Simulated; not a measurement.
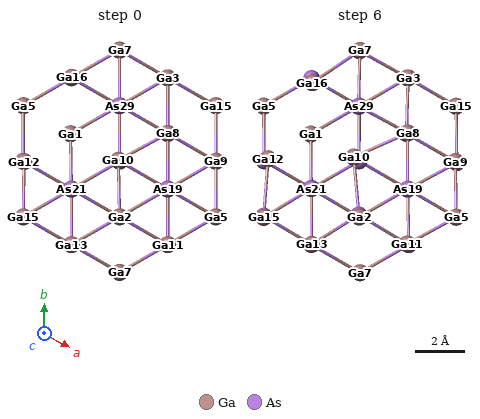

The structure of a defect cell of composition Ga$_{16}$As$_{15}$ before (left) and after (right) a relaxation, at one scale.

The picture is a ball-and-stick view of the atoms within 5.8 Å of the atom that moves most (axes of the cell of the calculation (origin shifted)), seen along the c axis.

The calculation used DFT PBEsol, scalar-relativistic, plane waves, PAW.

The input:
```yaml
crystal:
  lattice:
    - [5.6578590329, 5.6578590329, -5.6578590329]
    - [-5.6578590329, -5.6578590329, -5.6578590329]
    - [-5.6578590329, 5.6578590329, 5.6578590329]
  atoms:
    - { symbol: Ga, position: [0.2449011501, 0.4961917587, 0.2459603907], spin: 0.25 }
    - { symbol: Ga, position: [0.5, 0.25, 0.25] }
    - { symbol: Ga, position: [0.75, 0.0, 0.25] }
    - { symbol: Ga, position: [0.75, 0.5, 0.75] }
    - { symbol: Ga, position: [0.0, 0.5, 0.5] }
    - { symbol: Ga, position: [0.25, 0.25, 0.5] }
    - { symbol: Ga, position: [0.5, 0.0, 0.5] }
    - { symbol: Ga, position: [0.75, 0.75, 0.5] }
    - { symbol: Ga, position: [1.0, 0.75, 0.25] }
    - { symbol: Ga, position: [0.4936944919, 0.5014079613, -0.0025287816], spin: 0.25 }
    - { symbol: Ga, position: [0.75, 0.25, 0.0] }
    - { symbol: Ga, position: [0.0035074231, 0.2505400153, 0.7495851143], spin: 0.25 }
    - { symbol: Ga, position: [0.25, 1.0, 0.75] }
    - { symbol: Ga, position: [0.5, 0.75, 0.75] }
    - { symbol: Ga, position: [0.0, 0.0, 0.0] }
    - { symbol: Ga, position: [0.2511019901, 0.7526963321, 0.0012155594], spin: 0.25 }
    - { symbol: As, position: [0.5, 0.25, 0.0] }
    - { symbol: As, position: [0.75, 0.0, 0.0] }
    - { symbol: As, position: [0.75, 0.5, 0.5] }
    - { symbol: As, position: [0.0, 0.5, 0.25] }
    - { symbol: As, position: [0.25, 0.25, 0.25] }
    - { symbol: As, position: [0.5, 0.0, 0.25] }
    - { symbol: As, position: [0.75, 0.75, 0.25] }
    - { symbol: As, position: [0.0, 0.75, 0.0] }
    - { symbol: As, position: [0.5, 0.5, 0.75] }
    - { symbol: As, position: [0.75, 0.25, 0.75] }
    - { symbol: As, position: [0.0, 0.25, 0.5] }
    - { symbol: As, position: [0.25, 0.0, 0.5] }
    - { symbol: As, position: [0.5, 0.75, 0.5] }
    - { symbol: As, position: [0.0, 0.0, 0.75] }
    - { symbol: As, position: [0.25, 0.75, 0.75] }
  host:
    lattice:
      - [0.0, 2.8289295164, 2.8289295164]
      - [2.8289295164, 0.0, 2.8289295164]
      - [2.8289295164, 2.8289295164, 0.0]
    atoms:
      - { symbol: Ga, position: [0.0, 0.0, 0.0] }
      - { symbol: As, position: [0.25, 0.25, 0.25] }
basis:
  ecutwfc: 420
  xc_grid: 2
kpoints:
  mp_grid: { grid: [2, 2, 2], shift: [0.5, 0.5, 0.5] }
hamiltonian:
  xc: pbesol
scf:
  occupations: { method: gaussian, width: 0.02 }
  lower_state_search: "off"
output:
  forces: true
  stress: false
  eigenvalues: true
  populations: true
  charged_corrections:
    defect_position: [0.25, 0.5, 0.0]
    epsilon: [[16.1865, 0.0, 0.0], [0.0, 16.1865, 0.0], [0.0, 0.0, 16.1865]]
  write_density: true
  write_potential: true
  elf: true
  volumetric_format: npy
magnetization:
  spin_polarized: true
relax:
  adjacent_minimum: "off"
  f_tol: 0.03
  max_steps: 40
```

Run as
```bash
dft run input.yaml --threads 8 --pin off --max-ram 16384MiB --backend cpu --events-out ev --progress --plain --runs-dir out
```

**Summarise the run.**

The atom that moves furthest is Ga10 (0.25 Å along −a). By element the largest moves are Ga 0.25 Å, As 0.09 Å. The lattice vectors keep their values. Near-neighbour distances that change, for instance: Ga12–As27 2.433 → 2.507 Å, Ga1–As20 2.426 → 2.492 Å, Ga10–As25 2.442 → 2.504 Å, Ga16–As24 2.448 → 2.500 Å. Among the angles between lasting bonds that change: As27–Ga12–As30 110.2° → 104.0°, As17–Ga10–As25 108.3° → 102.5°, As23–Ga10–As25 108.9° → 103.5°. After 5 accepted moves (6 points after the start) the energy has fallen by 0.253 eV per cell of the calculation. The largest force component goes from 0.52 to 0.0048 eV/Å. The line search rejected the trial step at point 5 of the run, counted from 0. The forces were under the threshold at step 3 (counted from 0), but the run went on from there.

Cost: a run of the PBEsol relaxation behind this (31 atoms in its input) needed 5.5 min (wall time) on 8 threads of Arm Neoverse V2, with a peak memory of 6.4 GiB. The machine was shared, so the time is rough. The program was a development build.
